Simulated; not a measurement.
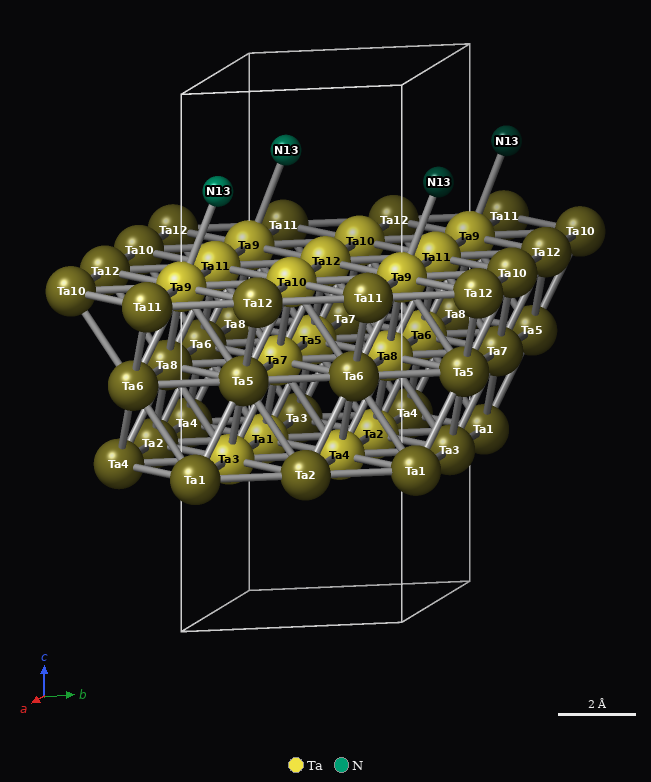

Fig. 1: The structure as given in the input (ball-and-stick view of the cell of the calculation, with the vacuum cut short, seen slightly off an axis; neighbours outside the cell are drawn fainter; atoms are numbered from 1 in the order of the input). An atom can appear more than once, as a periodic image.

# What a change does: single-point calculation on Ta12N

System: Ta12N (slab, 13 atoms in the cell).
Method of run A: DFT PBE+D3(BJ), scalar-relativistic, plane waves, PAW, PAW set soft_1, no spin polarisation.

The structure derives from an entry of the Crystallography Open Database. Text and figures count atoms from 1; the logs count them from 0 in places.

**Input, run A**
```yaml
crystal:
  lattice:
    - [5.9135916889, 0.0, 0.0]
    - [-2.9567958445, 5.1213206302, 0.0]
    - [0.0, 0.0, 22.1284273952]
  atoms:
    - { symbol: Ta, position: [0.3333333333, 0.1666666667, 0.1807629584] }
    - { symbol: Ta, position: [0.3333333333, 0.6666666667, 0.1807629584] }
    - { symbol: Ta, position: [0.8333333333, 0.1666666667, 0.1807629584] }
    - { symbol: Ta, position: [0.8333333333, 0.6666666667, 0.1807629584] }
    - { symbol: Ta, position: [0.1666666667, 0.3333333333, 0.2898630609] }
    - { symbol: Ta, position: [0.1666666667, 0.8333333333, 0.2898630609] }
    - { symbol: Ta, position: [0.6666666667, 0.3333333333, 0.2898630609] }
    - { symbol: Ta, position: [0.6666666667, 0.8333333333, 0.2898630609] }
    - { symbol: Ta, position: [0.0, 0.0, 0.3989631634] }
    - { symbol: Ta, position: [0.0, 0.5, 0.3989631634] }
    - { symbol: Ta, position: [0.5, 0.0, 0.3989631634] }
    - { symbol: Ta, position: [0.5, 0.5, 0.3989631634] }
    - { symbol: "N", position: [0.0, 0.1666666667, 0.5119400124] }
basis:
  ecutwfc: 420
kpoints:
  mp_grid: { grid: [6, 6, 1] }
hamiltonian:
  xc: pbe
  pseudopotentials: { kind: paw, paw: { folder: soft_1 } }
  dispersion: d3bj
scf:
  occupations: { method: gaussian, width: 0.1 }
output:
  forces: true
  eigenvalues: true
efield:
  axis: 3
  dipole_correction: true
  ramp_width: 0.04
```

Command:
```bash
dft run input.yaml --threads 2 --pin off --max-ram 6144MiB --backend cpu --events-out ev --progress --plain --runs-dir out
```

Hardware: 2 threads of Arm Neoverse N1, 98 GiB of memory available, shared host.

**Output, shortened to warnings, some set-up lines, iterations and results (run A)**
```
Basis set: ecut = 420 eV, 13081 PW (Γ), exchange–correlation on 80×80×300 points (8 copies of the dense FFT grid, shifted against one another)
Symmetry: 1 space group operations
k-points: 20 of 36 (time reversal used)
Initial density: superposition of atomic densities (neutral atoms: chi_scale 0, normalization atom)
[...]
SCF iter   1: F=—  HF=-119578.976651 eV  |F-HF|=—  |Δ(HF+E_count)|=         —  Δρ=4.51e-2  dr2=7.28e1  ethr=3.10e-3  p=0.000 e·Å  D=1.61e-6 V/Å  ΔV_dip=-0.00 eV  …
SCF iter   2: F=—  HF=-119577.322850 eV  |F-HF|=—  |Δ(HF+E_count)|=    1.65e0  Δρ=5.30e-2  dr2=8.99e1  ethr=3.10e-3  p=-0.663 e·Å  D=-1.79e-1 V/Å  ΔV_dip=3.96 eV  …
SCF iter   3: F=—  HF=-119572.290189 eV  |F-HF|=—  |Δ(HF+E_count)|=    5.03e0  Δρ=1.10e-2  dr2=1.70e0  ethr=3.10e-3  p=-0.232 e·Å  D=-6.27e-2 V/Å  ΔV_dip=1.39 eV  …
SCF iter   4: F=—  HF=-119572.232104 eV  |F-HF|=—  |Δ(HF+E_count)|=   5.81e-2  Δρ=3.74e-3  dr2=3.08e-1  ethr=1.05e-3  p=-0.292 e·Å  D=-7.88e-2 V/Å  ΔV_dip=1.74 eV  …
SCF iter   5: F=—  HF=-119572.241921 eV  |F-HF|=—  |Δ(HF+E_count)|=   9.82e-3  Δρ=1.78e-3  dr2=4.09e-2  ethr=1.91e-4  p=-0.305 e·Å  D=-8.25e-2 V/Å  ΔV_dip=1.82 eV  …
SCF iter   6: F=—  HF=-119572.238422 eV  |F-HF|=—  |Δ(HF+E_count)|=   3.50e-3  Δρ=5.66e-4  dr2=4.52e-3  ethr=2.54e-5  p=-0.307 e·Å  D=-8.30e-2 V/Å  ΔV_dip=1.84 eV  …
SCF iter   7: F=—  HF=-119572.238686 eV  |F-HF|=—  |Δ(HF+E_count)|=   2.64e-4  Δρ=3.47e-4  dr2=1.76e-3  ethr=2.81e-6  p=-0.310 e·Å  D=-8.38e-2 V/Å  ΔV_dip=1.85 eV  …
SCF iter   8: F=—  HF=-119572.238612 eV  |F-HF|=—  |Δ(HF+E_count)|=   7.38e-5  Δρ=8.09e-5  dr2=1.75e-4  ethr=1.09e-6  p=-0.312 e·Å  D=-8.42e-2 V/Å  ΔV_dip=1.86 eV  …
SCF iter   9: F=—  HF=-119572.238609 eV  |F-HF|=—  |Δ(HF+E_count)|=   3.00e-6  Δρ=2.92e-5  dr2=8.91e-6  ethr=1.08e-7  p=-0.312 e·Å  D=-8.43e-2 V/Å  ΔV_dip=1.87 eV  …
SCF iter  10: F=—  HF=-119572.238782 eV  |F-HF|=—  |Δ(HF+E_count)|=   1.73e-4  Δρ=8.76e-6  dr2=1.65e-6  ethr=5.53e-9  p=-0.312 e·Å  D=-8.43e-2 V/Å  ΔV_dip=1.87 eV  …
SCF iter  11: F=-119572.238783 eV  HF=-119572.238783 eV  |F-HF|=1.05e-7  |Δ(HF+E_count)|=   5.69e-7  Δρ=2.90e-6  dr2=7.24e-8  ethr=6.21e-11  p=-0.313 e·Å  D=-8.44e-2 V/Å  …
SCF 1 converged in 11 iterations: F = -119572.238783 eV  dr2 = 7.24e-8
SCF converged after 11 iterations
Free energy (F): -119572.238783 eV
Harris-Foulkes:  -119572.238783 eV  (|F-HF|=1.05e-7)
Internal energy: -119572.137194 eV  (E = F + TS)
E sigma→0 (E₀):  -119572.187988 eV
Entropy (-TS):   -0.101589 eV (-7.815 meV/atom)
Fermi energy:    2.592176 eV
Dipole field:    D = -0.084454 V/Å  (p = -0.312781 e·Å, saw-weighted, corrected)
Work function:   Φ+ = 6.5205 eV   Φ− = 4.6516 eV
Levels:          The Fermi level and band energies are counted from a zero that moves with the ramp; work functions are not
--- Per-component energies (eV) ---
  E_band       = -3824.750438
  E_kinetic    = 4803.147750
  E_local      = -132927.937673  (includes V_loc(G=0)·N_el)
  E_nonlocal   = -94.971728
  E_hartree    = 64255.192700
  E_xc         = -3891.817708
  E_vxc        = -2848.380093  (∫ρ·V_xc dr)
  E_paw        = -99779.419113  (= ΣΔE_a)
  E_vpaw       = -1252.066473  (= ΣTr[D̂ρ^β])
  E_aug_tail   = 0.001801  (compensation charges beyond the density's cutoff)
  E_efield     = 0.013208  (sawtooth field / dipole correction)
  E_vefield    = -14.894747  (∫n·V_field dr)
  E_ewald      = 48068.836298
  E_disp       = -5.182729  (pairwise vdW)
  E_smearing   = -0.101589  (= −TS)
  E_closure    = 0.000000  (closes the sum)
  Σ components = -119572.238783   (vs F -119572.238783, Δ=0.00e0)
--- Forces (eV/Å), atoms counted from 1 ---
  atom   1  Ta    -0.01466356    -0.02830408    -0.13571086
  atom   2  Ta    -0.01560176     0.02787057    -0.14622448
  atom   3  Ta     0.02270579    -0.01347212    -0.15444877
  atom   4  Ta    -0.00395864     0.02587709    -0.15969020
  atom   5  Ta     0.00810847     0.08953535     0.04256679
  atom   6  Ta     0.05253290    -0.01408573    -0.12959791
  atom   7  Ta    -0.01299288    -0.06452456     0.10632834
  atom   8  Ta    -0.09647325    -0.04381517    -0.05494574
  atom   9  Ta    -0.07120203     0.39908408     3.70101567
  atom  10  Ta    -0.00007408     0.15310008     1.04646400
  atom  11  Ta    -0.19259047    -0.20763143     0.15548932
  atom  12  Ta     0.15039018    -0.04194685     0.46138090
  atom  13  N      0.17380968    -0.28167972    -4.73275773
  max |Σ_I F_I| component: 1.31e-4 eV/Å
```

Run B used a changed input.

**The two runs side by side**

```tsv
quantity	run A	run B
outcome	converged	converged
free energy per atom (eV)	−9197.8645	−9197.8770
energy per atom, smearing taken to zero (eV)	−9197.8606	−9197.8729
gap on the mesh (eV)	0.00	0.00
work function (eV)	6.52	6.51
largest force (eV/Å)	4.744	4.960
SCF iterations	11	11
irreducible k-points	20	20
plane waves at Γ	13081	13081
wall time (shared host)	2.1 min	2 min
```

Which change of the input explains these differences?

The change (lines with − go, lines with + come):
```diff
-    - { symbol: "N", position: [0.0, 0.1666666667, 0.5119400124] }
+    - { symbol: "N", position: [0.0, 0.0833333333, 0.5119400124] }
```

With the same functional and potentials, run B lies 12.4 meV per atom lower. The largest force goes from 4.744 to 4.960 eV/Å. The number of SCF iterations is the same.

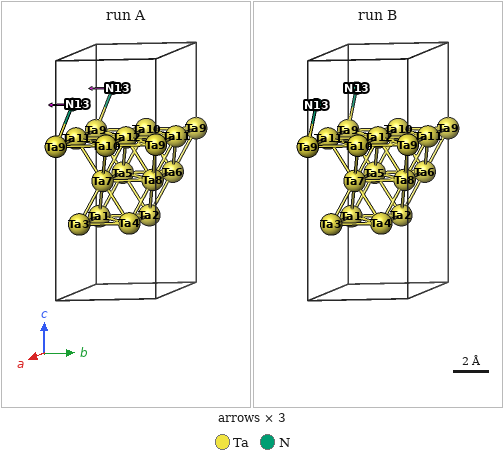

Fig. 2: The two input geometries at one scale (ball-and-stick view of the cell of the calculation, with the vacuum cut short, seen slightly off an axis). The pink arrows on the first give the shifts of the atoms relative to the cell, magnified 3 times. N13 moves most: 0.49 Å. Ta stays in place. The cell stays as it was. Among the contacts that change: Ta9–N13 2.687 → 2.548 Å.

**Output, shortened to warnings, some set-up lines, iterations and results (run B)**
```
Basis set: ecut = 420 eV, 13081 PW (Γ), exchange–correlation on 80×80×300 points (8 copies of the dense FFT grid, shifted against one another)
Symmetry: 1 space group operations
k-points: 20 of 36 (time reversal used)
Initial density: superposition of atomic densities (neutral atoms: chi_scale 0, normalization atom)
[...]
SCF iter   1: F=—  HF=-119579.202388 eV  |F-HF|=—  |Δ(HF+E_count)|=         —  Δρ=4.48e-2  dr2=7.30e1  ethr=3.10e-3  p=0.000 e·Å  D=1.61e-6 V/Å  ΔV_dip=-0.00 eV  …
SCF iter   2: F=—  HF=-119577.112140 eV  |F-HF|=—  |Δ(HF+E_count)|=    2.09e0  Δρ=5.07e-2  dr2=8.14e1  ethr=3.10e-3  p=-0.633 e·Å  D=-1.71e-1 V/Å  ΔV_dip=3.78 eV  …
SCF iter   3: F=—  HF=-119572.424725 eV  |F-HF|=—  |Δ(HF+E_count)|=    4.69e0  Δρ=8.81e-3  dr2=9.91e-1  ethr=3.10e-3  p=-0.236 e·Å  D=-6.37e-2 V/Å  ΔV_dip=1.41 eV  …
SCF iter   4: F=—  HF=-119572.396364 eV  |F-HF|=—  |Δ(HF+E_count)|=   2.84e-2  Δρ=3.10e-3  dr2=2.16e-1  ethr=6.15e-4  p=-0.294 e·Å  D=-7.94e-2 V/Å  ΔV_dip=1.76 eV  …
SCF iter   5: F=—  HF=-119572.401875 eV  |F-HF|=—  |Δ(HF+E_count)|=   5.51e-3  Δρ=1.25e-3  dr2=1.55e-2  ethr=1.34e-4  p=-0.303 e·Å  D=-8.17e-2 V/Å  ΔV_dip=1.81 eV  …
SCF iter   6: F=—  HF=-119572.400129 eV  |F-HF|=—  |Δ(HF+E_count)|=   1.75e-3  Δρ=4.11e-4  dr2=2.64e-3  ethr=9.61e-6  p=-0.304 e·Å  D=-8.21e-2 V/Å  ΔV_dip=1.82 eV  …
SCF iter   7: F=—  HF=-119572.400367 eV  |F-HF|=—  |Δ(HF+E_count)|=   2.37e-4  Δρ=1.67e-4  dr2=3.38e-4  ethr=1.64e-6  p=-0.306 e·Å  D=-8.28e-2 V/Å  ΔV_dip=1.83 eV  …
SCF iter   8: F=—  HF=-119572.400394 eV  |F-HF|=—  |Δ(HF+E_count)|=   2.73e-5  Δρ=6.36e-5  dr2=1.18e-4  ethr=2.10e-7  p=-0.308 e·Å  D=-8.32e-2 V/Å  ΔV_dip=1.84 eV  …
SCF iter   9: F=—  HF=-119572.400400 eV  |F-HF|=—  |Δ(HF+E_count)|=   5.64e-6  Δρ=2.04e-5  dr2=4.96e-6  ethr=7.36e-8  p=-0.309 e·Å  D=-8.33e-2 V/Å  ΔV_dip=1.84 eV  …
SCF iter  10: F=—  HF=-119572.400570 eV  |F-HF|=—  |Δ(HF+E_count)|=   1.71e-4  Δρ=5.85e-6  dr2=6.18e-7  ethr=3.08e-9  p=-0.309 e·Å  D=-8.34e-2 V/Å  ΔV_dip=1.85 eV  …
SCF iter  11: F=-119572.400571 eV  HF=-119572.400571 eV  |F-HF|=8.24e-8  |Δ(HF+E_count)|=   3.54e-7  Δρ=2.09e-6  dr2=4.79e-8  ethr=6.21e-11  p=-0.309 e·Å  D=-8.35e-2 V/Å  …
SCF 1 converged in 11 iterations: F = -119572.400571 eV  dr2 = 4.79e-8
SCF converged after 11 iterations
Free energy (F): -119572.400571 eV
Harris-Foulkes:  -119572.400571 eV  (|F-HF|=8.24e-8)
Internal energy: -119572.294528 eV  (E = F + TS)
E sigma→0 (E₀):  -119572.347550 eV
Entropy (-TS):   -0.106042 eV (-8.157 meV/atom)
Fermi energy:    2.597667 eV
Dipole field:    D = -0.083482 V/Å  (p = -0.309183 e·Å, saw-weighted, corrected)
Work function:   Φ+ = 6.5063 eV   Φ− = 4.6590 eV
Levels:          The Fermi level and band energies are counted from a zero that moves with the ramp; work functions are not
--- Per-component energies (eV) ---
  E_band       = -3822.857948
  E_kinetic    = 4803.714494
  E_local      = -132935.849162  (includes V_loc(G=0)·N_el)
  E_nonlocal   = -94.961436
  E_hartree    = 64259.875011
  E_xc         = -3892.027401
  E_vxc        = -2848.656674  (∫ρ·V_xc dr)
  E_paw        = -99779.473038  (= ΣΔE_a)
  E_vpaw       = -1252.126623  (= ΣTr[D̂ρ^β])
  E_aug_tail   = 0.001800  (compensation charges beyond the density's cutoff)
  E_efield     = 0.012906  (sawtooth field / dipole correction)
  E_vefield    = -14.723712  (∫n·V_field dr)
  E_ewald      = 48071.594391
  E_disp       = -5.182093  (pairwise vdW)
  E_smearing   = -0.106042  (= −TS)
  E_closure    = -0.000000  (closes the sum)
  Σ components = -119572.400571   (vs F -119572.400571, Δ=0.00e0)
--- Forces (eV/Å), atoms counted from 1 ---
  atom   1  Ta    -0.04073190    -0.02899786    -0.16582351
  atom   2  Ta    -0.00379310     0.01405822    -0.15901321
  atom   3  Ta     0.04109353    -0.02574896    -0.16833279
  atom   4  Ta    -0.00092333     0.05420200    -0.17230073
  atom   5  Ta     0.00356832     0.10576788     0.00292204
  atom   6  Ta     0.06139131    -0.04167136    -0.14466163
  atom   7  Ta     0.00638327    -0.03169940     0.18955670
  atom   8  Ta    -0.08235981    -0.06069560    -0.08522007
  atom   9  Ta    -0.12171853     0.29850865     4.73885390
  atom  10  Ta    -0.07965742     0.12481485     0.40749481
  atom  11  Ta    -0.09879646    -0.13464311     0.16059808
  atom  12  Ta     0.17570253    -0.04633427     0.34817946
  atom  13  N      0.13984661    -0.22756221    -4.95241669
  max |Σ_I F_I| component: 1.64e-4 eV/Å
```

For both runs: Spin–orbit coupling is left out, which matters for Ta. The cell holds an odd number of electrons but the run has no spin polarisation.
